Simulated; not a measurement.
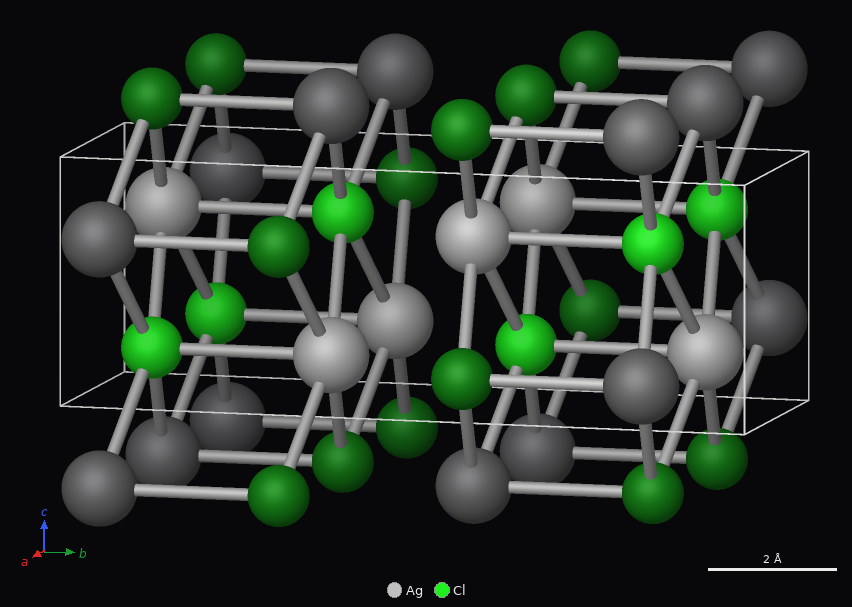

An orthographic ball-and-stick view of the structure, slightly off an axis. Lines trace the edges of the conventional unit cell. Periodic images bonded to atoms of the box are shown as well, in fainter colours.

AgCl, space group Cmcm (No. 63), a = 3.726 Å, b = 11.112 Å, c = 3.942 Å, α = 90.00°, β = 90.00°, γ = 90.00°. The model was built from a structure listed in the Materials Project. Earlier steps of the study may have refined or changed the cell and positions. The program was used for an electronic-structure calculation on it.

This one geometry was computed with an electronic-structure code (DFT, plane waves, PAW) at six levels of theory: HSE06, PBE, PBE with spin-orbit coupling, PBE0, r2SCAN and dielectric-dependent PBE0 (fraction 1/eps_inf of PBE). It was relaxed beforehand with r2SCAN.

Question: Which level gives the highest pressure at this volume, and what does that say about its equilibrium volume?

Answer: Highest: HSE06 (1.4 GPa), PBE (1.7 GPa), PBE with spin-orbit coupling (1.7 GPa), PBE0 (1.3 GPa) and dielectric-dependent PBE0 (fraction 1/eps_inf of PBE) (1.4 GPa), which points to the largest equilibrium volume. Lowest, with the smallest volume: r2SCAN (0.0 GPa). Levels within 0.5 GPa of each other can't be told apart.

Question: How does the band gap change with the level of theory?

Answer: PBE with spin-orbit coupling: a gap of 0.43 eV, indirect; PBE: a gap of 0.45 eV, indirect; r2SCAN: a gap of 1.01 eV, indirect; HSE06: a gap of 1.86 eV, indirect; dielectric-dependent PBE0 (fraction 1/eps_inf of PBE): a gap of 1.95 eV, indirect; PBE0: a gap of 2.56 eV, indirect.

Question: Collect the results in a table.

Answer:
| level | cutoff (eV) | k-mesh of the run's cell | gap (eV) | pressure (GPa) |
| --- | --- | --- | --- | --- |
| HSE06 | 420 | 6×6×4 | 1.86 | 1.4 |
| PBE | 420 | 8×8×6 | 0.45 | 1.7 |
| PBE with spin-orbit coupling | 420 | 8×8×6 | 0.43 | 1.7 |
| PBE0 | 420 | 6×6×4 | 2.56 | 1.3 |
| r2SCAN | 500 | 8×8×6 | 1.01 | 0.0 |
| dielectric-dependent PBE0 (fraction 1/eps_inf of PBE) | 420 | 6×6×4 | 1.95 | 1.4 |

Gaps are taken on the k-mesh, the band path or extra points of each run.

Time and hardware: 6 timed runs behind this (inputs of 4 atoms) needed 6.5 s to 3.6 min of wall time each (median 1.7 min), on 2 threads of Arm Neoverse V2. Among them: PBE band structure, 6.5 s; r2SCAN single point, 15 s; PBE0 single point, 2.8 min; HSE06 single point, 2.8 min. Launch command: `dft run input.yaml --threads 2 --pin off --max-ram 2211MiB --backend cpu --events-out ev --progress --plain --runs-dir out`. Each time covers all that its run computed. The hosts were shared with other jobs. The program was a development build.
